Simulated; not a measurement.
**Pb2Au: densities and their changes**

Space group Ibam; the calculation finds a residual pressure of about −2 GPa at this fixed cell. The cell comes from a database of computed structures, not from a measurement.

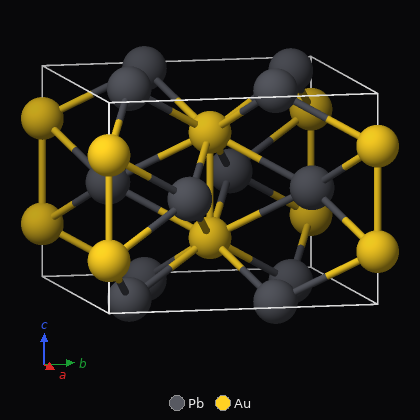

The conventional cell.

The calculation's input:

```
crystal:
  lattice:
    - [0.0, 0.0, -5.7152657186]
    - [-3.7106617028, 3.7158680482, -2.8576328593]
    - [3.7106617028, 3.7158680482, -2.8576328593]
  atoms:
    - { symbol: Pb, position: [0.84034278, 9.977e-05, 0.31921467] }
    - { symbol: Pb, position: [0.34034278, 0.31921467, 9.977e-05] }
    - { symbol: Pb, position: [0.65965722, 0.68078533, 0.99990023] }
    - { symbol: Pb, position: [0.15965722, 0.99990023, 0.68078533] }
    - { symbol: Au, position: [0.25, 0.5, 0.5] }
    - { symbol: Au, position: [0.75, 0.5, 0.5] }
basis:
  ecutwfc: 420
  fft_grid_basis: typed
kpoints:
  mp_grid: { grid: [8, 8, 8] }
hamiltonian:
  xc: pbesol
  pseudopotentials: { kind: paw }
scf:
  occupations: { method: gaussian, width: 0.05 }
output:
  forces: true
  stress: true
  eigenvalues: true
  bader: true
  write_density: true
  volumetric_format: npy
  elf: true
```

Launched as:

```sh
dft run input.yaml --threads 2 --pin off --max-ram 4096MiB --backend cpu --events-out ev --progress --plain --runs-dir out
```

The picture shows the conventional cell (a = 7.42 Å, b = 7.43 Å, c = 5.72 Å, α = 90.00°, β = 90.00°, γ = 90.00°).

All numbers below come from DFT PBEsol, scalar-relativistic, plane waves, PAW.

Core electrons are frozen (PAW), so the maps are meaningful between the atoms, not at the nuclei.

## 1. Bonding charge

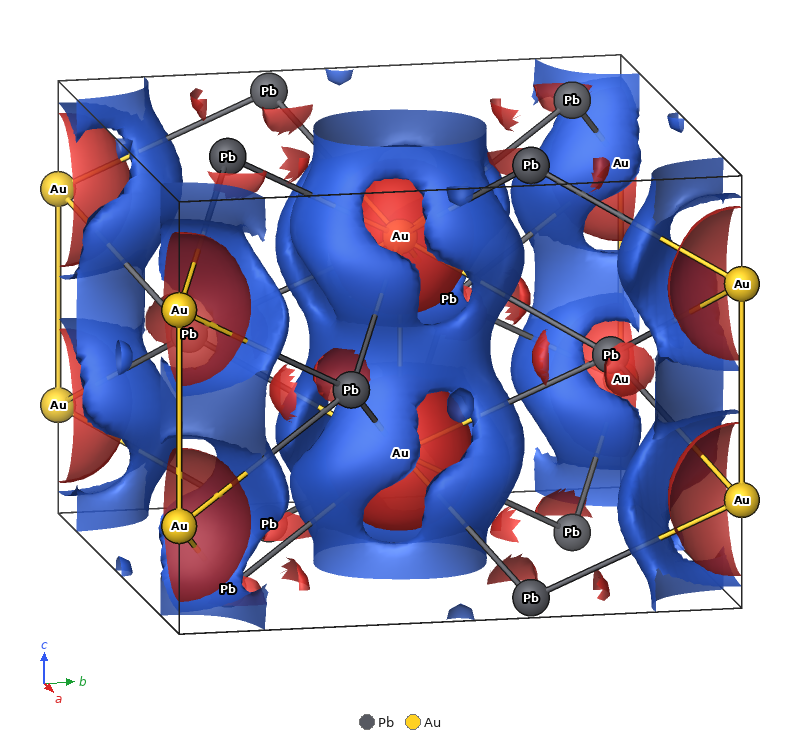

*Density of the crystal less the sum of free-atom densities: blue surfaces at +0.02 and red ones at −0.02 e/Å³, in the conventional cell seen slightly off an axis (the regions close to the nuclei are left out). Cores are masked to 0.9 Å (Pb) and 0.9 Å (Au).*

Question: Read the map: where is density gained and where lost?

Answer: Au–Au (2.86 Å): Δρ is +0.05 e/Å³ at the midpoint. Au–Pb (3.14 Å): Δρ is +0.02 e/Å³ at the midpoint. Pb–Pb (3.35 Å): Δρ is +0.02 e/Å³ at the midpoint. Over the whole cell, outside the masked cores, the largest gain, 0.05 e/Å³, lies 1.4 Å from a gold nucleus, and the largest loss lies at the edge of the masked core of Au. The rearranged charge, half the integral of |Δρ|, is about 0.16 e an atom. Bader charges: Pb +0.29 and Au −0.58 e. Among metals such charges hang on how the charge between the atoms is shared out.

## 2. States by energy

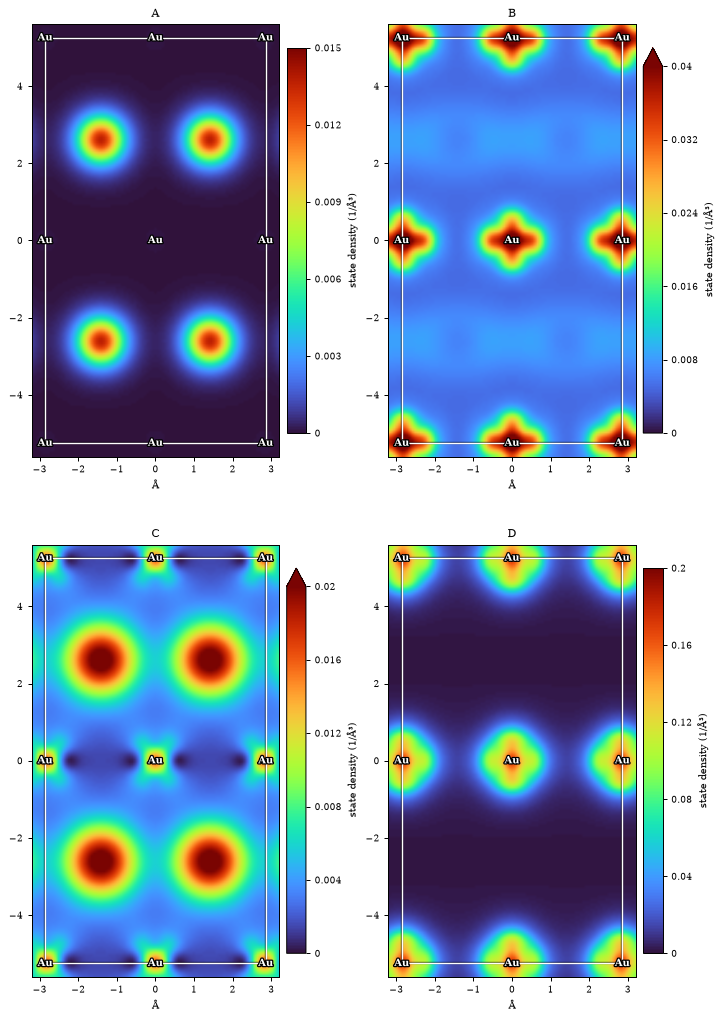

Pb2Au: densities of the states in four energy windows, on the (110) plane of the conventional cell.

Question: Match the panels to the energy ranges (zero at the Fermi level): −17.01 to −16.62 eV, −11.4 to −7.6 eV, −7.6 to −3.8 eV and −0.25 to +0.25 eV.

Answer: Panel A: −17.01 to −16.62 eV, a separate group of bands (semicore or deep states), mainly Pb 5d (over 95 %).
Panel B: −0.25 to +0.25 eV, the states at the Fermi level, mainly Pb 6p (80 %) and Au 5d (10 %).
Panel C: −11.4 to −7.6 eV, the lower third of the occupied valence band, mainly Pb 6s (75 %) and Pb 6p (15 %).
Panel D: −7.6 to −3.8 eV, the middle third of the occupied valence band, mainly Au 5d (80 %) and Pb 6p (10 %).
The characters are Löwdin shares on a minimal set of atomic orbitals. At the bottom of an sp band the diffuse p orbitals of such a set take a share of s-like charge between the atoms, so the p share there is overstated.

## 3. Taking out a sublattice

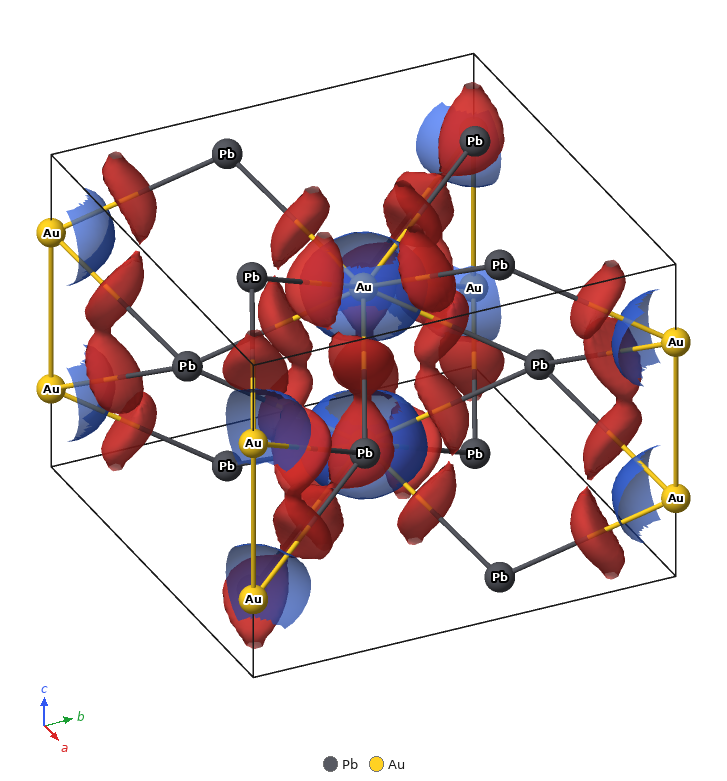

Density of the crystal less the densities of its Pb sublattice and of the rest (Au), each computed alone with the atoms in place (the rest without spin, the Pb sublattice without): red surfaces at +0.02 and blue ones at −0.02 e/Å³, in the conventional cell seen at an oblique angle (the regions close to the nuclei are left out). Cores are masked to 0.9 Å (Pb) and 0.9 Å (Au).

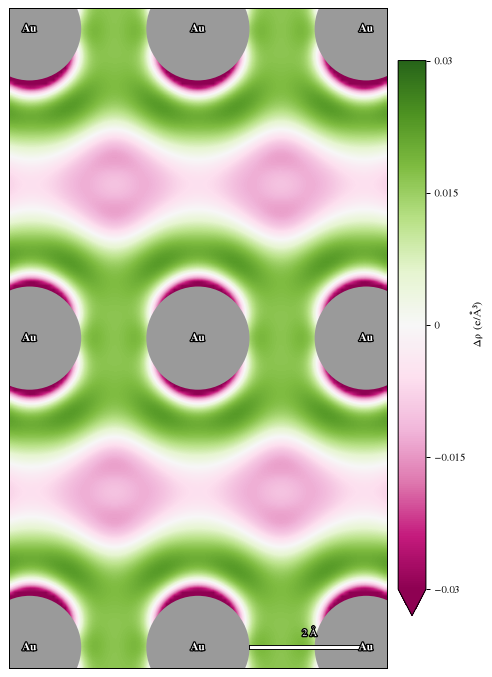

The same field as a map on the (110) plane of the conventional cell, with grey discs over the atomic cores.

Question: What does the difference density show?

Answer: Over the whole cell, outside the masked cores, the largest gain, 0.03 e/Å³, lies 1.4 Å from a gold nucleus and 1.7 Å from a lead one, and the largest loss lies at the edge of the masked core of Au.
- About 0.2 e is rearranged for each Pb atom.
- By Bader's partition Pb carries +0.29 e, so it gives electrons to the rest. Among metals such charges hang on how the charge between the atoms is shared out.

Question: How much energy binds the Pb sublattice to the rest, with both frozen?

Answer: E(crystal) − E(Pb sublattice) − E(rest) is −1.5 eV for each Pb atom (negative: bound). The references are the frozen sublattices, not the elements, so this isn't a formation energy. A moment in a sublattice run without spin would make it less negative.

## 4. Moving an atom

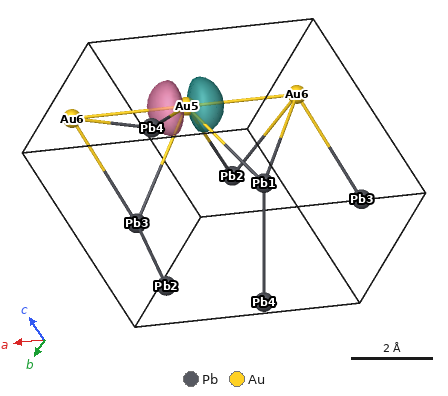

Pb2Au: one atom of the 6-atom cell (and its periodic copies) was moved a little. Density after less density before, teal at +0.3 and pink at −0.3 e/Å³, seen at an oblique angle; cell a = 5.72 Å, b = 5.98 Å, c = 5.98 Å, α = 76.73°, β = 61.45°, γ = 61.45°. The lobes lie largely inside the PAW sphere, where the density is a smoothed one.

Question: Find the displaced atom and its direction.

Answer: Au5 moved towards the teal lobe, to the right in the picture. In the run the shift was 0.05 Å along [−1 0 0] in the axes of the cell drawn.

Question: How much does the computed force on the atom change?

Answer: The force on it changes by 0.28 eV/Å along the move, against it: a stiffness of about 5.7 eV/Å² for this sublattice shift.

## 5. Change of volume

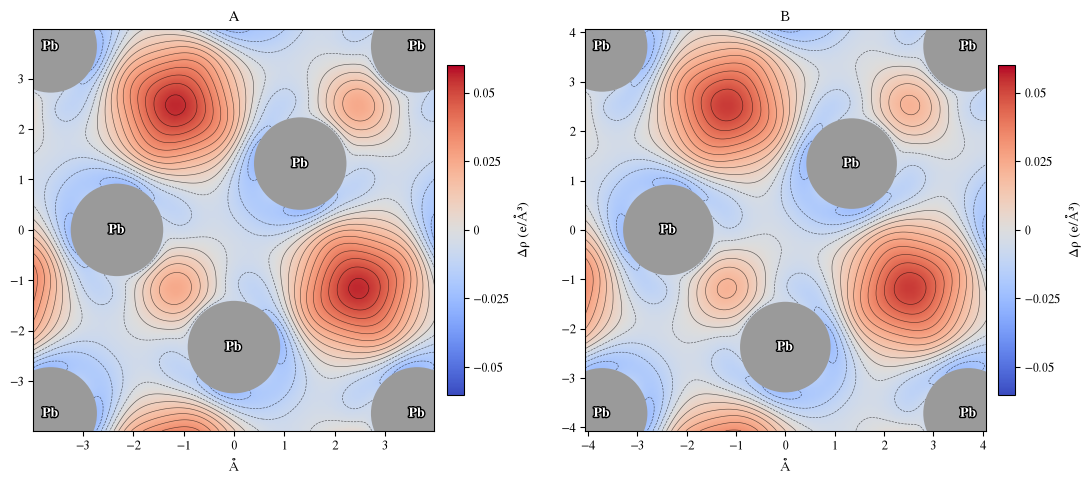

Pb2Au: deformation density on the (001) plane of the conventional cell at two volumes, with the same fractional coordinates and one colour scale. Grey discs cover the cores. Panel A has 94 % of the volume of panel B.

Question: How do bonds, bonding charge and pressure respond to this change of volume?

Answer: From B to A, Pb–Pb goes from 3.35 to 3.28 Å, and Δρ at its midpoint from +0.022 to +0.025 e/Å³.
The pressure is −2.2 GPa in B and 2.1 GPa in A.
The rearranged charge is 0.16 e an atom in B and 0.16 e in A.

## 6. Putting it together

The two pressures give a mean stiffness −ΔP/Δln V of about 70 GPa over this range, with the atoms held at their fractional positions.

Run times: 79 s (base cell), 65 s (state densities), 18 s (the rest), 42 s (sublattice Pb), 2.2 min (moved atom) and 74 s (scaled cell), on 2 threads of Arm Neoverse N1 (shared host).
